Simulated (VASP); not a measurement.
NbSeS (slab)

```
Se Nb S
1.0
     3.37748    0.00000    0.00000
    -1.68874    2.92498    0.00000
     0.00000    0.00000   32.47578
Se Nb S
1 1 1
Direct
  0.66667 0.33333 0.44999
  0.00000 0.00000 0.50341
  0.66667 0.33333 0.54984
```

Computed with Kohn-Sham DFT of a periodic cell, PBE with D3(BJ), VASP PAW PBE potentials, recommended (VASP).

What can the converged valence pseudo-density and electron localisation function tell about the bonding?

Answer. Nb–S (2.46 Å): the density is about 0.53 e/Å³ at the midpoint; the ELF peaks at about 0.85 in the valence shell of S, 0.8 Å from its nucleus, and is about 0.45 at the midpoint.
Nb–Se (2.61 Å): ρ is about 0.46 e/Å³ halfway; the ELF is about 0.50 at the midpoint.

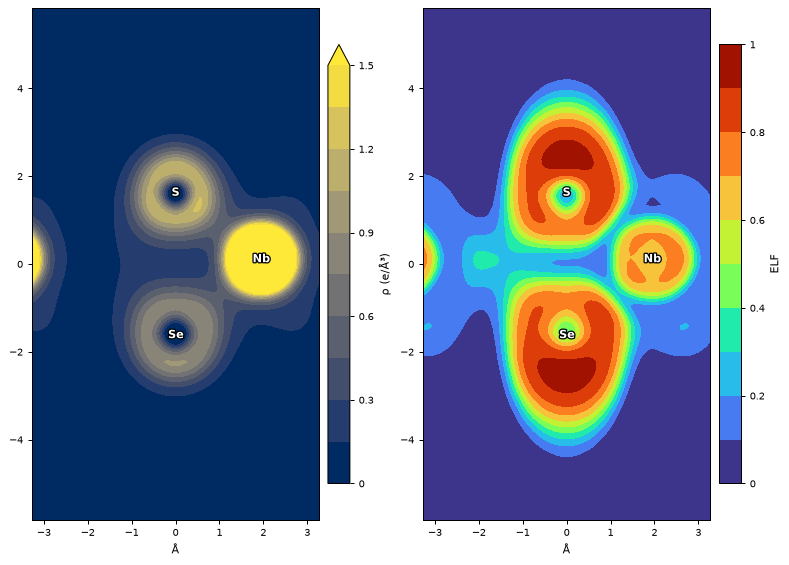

Computed valence pseudo-density and electron localisation function on the (110) plane of the calculation cell, a cut from vacuum to vacuum, in this order. 

The density is the valence pseudo-density of a PAW calculation; it isn't the true density close to the nuclei.

Time and hardware: the PBE+D3(BJ) single point behind this (3 atoms in its input) took 10 min (wall time) on one MPI rank of Intel Xeon Platinum 8259CL (Skylake/Cascade Lake). Launch command: `mpirun -np 1 vasp_std > vasp.out`. The host was shared with other jobs.
